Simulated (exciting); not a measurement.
**WC: 6 runs along one coordinate**

System: WC (P-6m2, 2 atoms in the cell).
Method: Kohn-Sham DFT of a periodic cell, PBE, all-electron LAPW+lo, shipped species files, no spin polarisation (exciting sodium).

The 6 runs differ only in the geometry, by an even scaling of the cell at fixed fractional positions. The structure derives from an entry of the Crystallography Open Database.

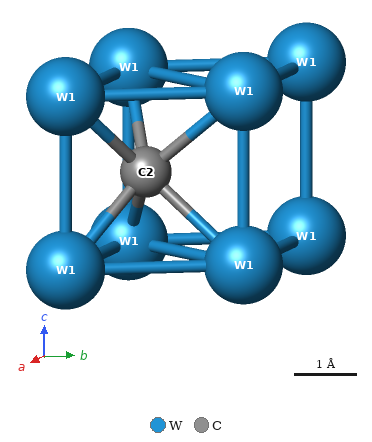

Figure 1. The structure of run 4 (ball-and-stick view of the cell of the calculation, seen slightly off an axis; atoms are numbered from 1 in the order of the input).

### Input of run 4
```
<input>
  <title>WC</title>
  <structure speciespath="./" tshift="false">
    <crystal scale="1">
      <basevect>5.528864140441 0.000000000000 0.000000000000</basevect>
      <basevect>-2.764432070315 4.788136799724 0.000000000000</basevect>
      <basevect>0.000000000000 0.000000000000 5.395897478328</basevect>
    </crystal>
    <species speciesfile="W.xml" rmt="2.3">
      <atom coord="0.000000000000 0.000000000000 0.000000000000"/>
    </species>
    <species speciesfile="C.xml" rmt="1.45">
      <atom coord="0.666666666700 0.333333333300 0.500000000000"/>
    </species>
  </structure>
  <groundstate do="fromscratch" ngridk="10 10 9" rgkmax="7.5" gmaxvr="14" lmaxapw="10" lmaxmat="10" lmaxvr="8" xctype="GGA_PBE" stype="Fermi Dirac" swidth="0.00183747" nempty="14" ValenceRelativity="iora*" epsengy="1e-05" epspot="1e-05" maxscl="60" outputlevel="normal"/>
</input>
```

Command:
```bash
OMP_NUM_THREADS=1 exciting_smp
```

Lattice vectors (Å) and fractional positions of run 4:
```
   2.925749    0.000000    0.000000
  -1.462874    2.533773    0.000000
   0.000000    0.000000    2.855386
W   0.000000  0.000000  0.000000
C   0.666667  0.333333  0.500000
```

Run 5 has the same physical settings and fractional positions; its lattice vectors (Å) are:
```
   2.944748    0.000000    0.000000
  -1.472374    2.550226    0.000000
   0.000000    0.000000    2.873928
```

### Results, with one run withheld

```tsv
run	volume per atom (Å³)	free energy per atom, from the lowest run given (meV)
1	9.961	40.95
2	10.169	15.91
3	10.376	2.59
4	10.584	0.00
5	10.791	?
6	10.999	22.66
```

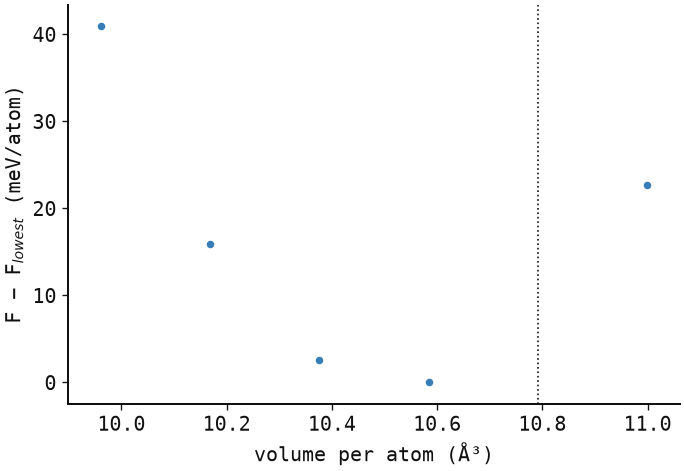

Figure 2. Free energy per atom of the runs given; the dotted line marks run 5.

Estimate the energy of run 5 from the others.

A cubic polynomial in V^(−2/3) (the Birch–Murnaghan form), fitted to the 5 runs given, misses them by at most 0.04 meV per atom. With x = V^(−2/3) − 0.20978 Å⁻², it reads F = 1.566 + 2220.5 x + 6.5943e+05 x² + 46798 x³ (meV per atom). At run 5 it gives 6.93 meV per atom, and the run itself gives 6.97. The fit has its minimum at 10.534 Å³ per atom, where V d²F/dV² gives 386 GPa. Cell shape and fractional positions are held, so this is the stiffness under even scaling; the relaxed bulk modulus wasn't computed.

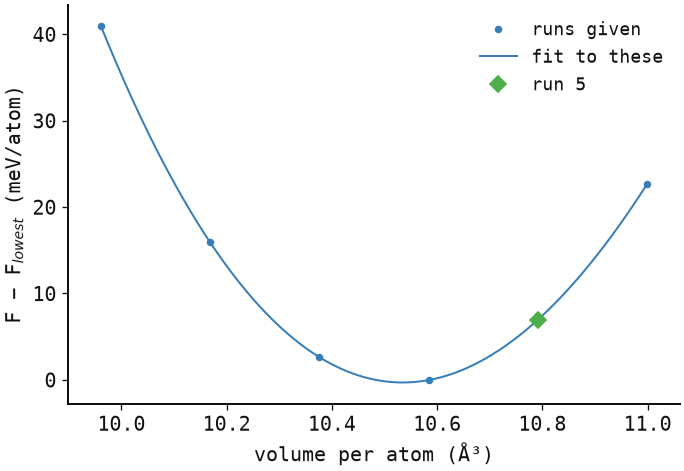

Figure 3. The fit and the withheld run.

### Some lines of the output (run 5)
```
[...]
 Absolute change in total energy   (target) :  0.244557E-03  ( 0.100000E-04)
 Total energy                               :    -16204.25271559
 Fermi energy                               :         0.54351434
 DOS at Fermi energy (states/Ha/cell)       :         6.82416144
 Absolute change in total energy   (target) :  0.745033E-04  ( 0.100000E-04)
 Total energy                               :    -16204.25271919
 DOS at Fermi energy (states/Ha/cell)       :         6.82415402
 Absolute change in total energy   (target) :  0.359651E-05  ( 0.100000E-04)
 Total energy                               :    -16204.25272030
 Fermi energy                               :         0.54351433
 DOS at Fermi energy (states/Ha/cell)       :         6.82415325
 Absolute change in total energy   (target) :  0.111023E-05  ( 0.100000E-04)
 Total energy                               :    -16204.25271998
 DOS at Fermi energy (states/Ha/cell)       :         6.82415341
```

Notes: Spin–orbit coupling is left out, which matters for W.

Wall time of the runs with 2 atoms in the input: PBE equation of state (5 runs), 2.7 to 3.1 min each; PBE single point, 3.2 min. They ran on one thread of Intel Xeon 6975P-C (Granite Rapids). This isn't a like-for-like benchmark. The hosts were shared, so the times are rough.
